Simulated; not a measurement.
A periodic structure is given below.

```yaml
crystal:
  lattice:
    - [3.18778, 0.00000, 0.00000]
    - [-1.59389, 2.76069, 0.00000]
    - [0.00000, 0.00000, 14.87128]
  atoms:
    - { symbol: W, position: [0.33333, 0.66667, 0.25000] }
    - { symbol: W, position: [0.66667, 0.33333, 0.75000] }
    - { symbol: S, position: [0.33333, 0.66667, 0.64435] }
    - { symbol: S, position: [0.66667, 0.33333, 0.14435] }
    - { symbol: S, position: [0.33333, 0.66667, 0.85565] }
    - { symbol: S, position: [0.66667, 0.33333, 0.35565] }
```

### Summarise the structure in words.

The stoichiometry is WS₂. Symmetry: P6_3/mmc (No. 194), primitive hexagonal lattice. The structure type is 2H molybdenite (MoS₂) type. In the cell are 2 W, 4 S, which makes 2 formula units. The polyhedra are WS6 trigonal prisms; they share edges. The neighbours of W are six S in a trigonal prismatic arrangement at 2.42 Å. Each S has three W in a trigonal pyramidal arrangement at 2.42 Å. Some metal-metal contacts may not be counted. The contacts within bonding distance build WS2 layers parallel to (001).

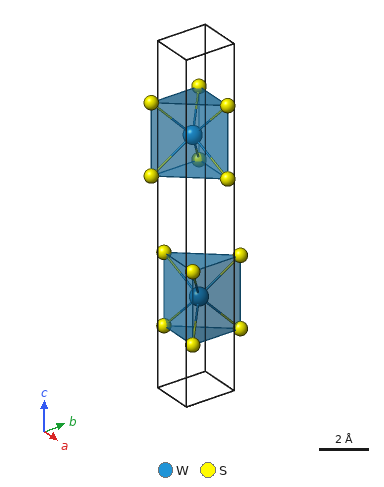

Structure drawing (polyhedral), viewed slightly off an axis. The lines enclose the conventional unit cell; boundary atoms appear with their images. A few atoms beyond the faces are included. Colours: tungsten blue, sulfur yellow.

The initial geometry was a structure listed in the Materials Project. Earlier steps of the study, as a rule a relaxation of our own, may have changed the cell and positions, so they can lie some per cent off the listed ones. It was run through an electronic-structure code as a DFT input.

Run time: a run of the calculation behind this (6 atoms in its input) took 6.2 s on 4 threads of Arm Neoverse V1, with a peak memory of 0.49 GiB. The command was `dft run input.yaml --threads 4 --pin off --max-ram 6144MiB --backend cpu --events-out ev --progress --plain --runs-dir out`. The host was shared, so the time is rough. The program was a development build.
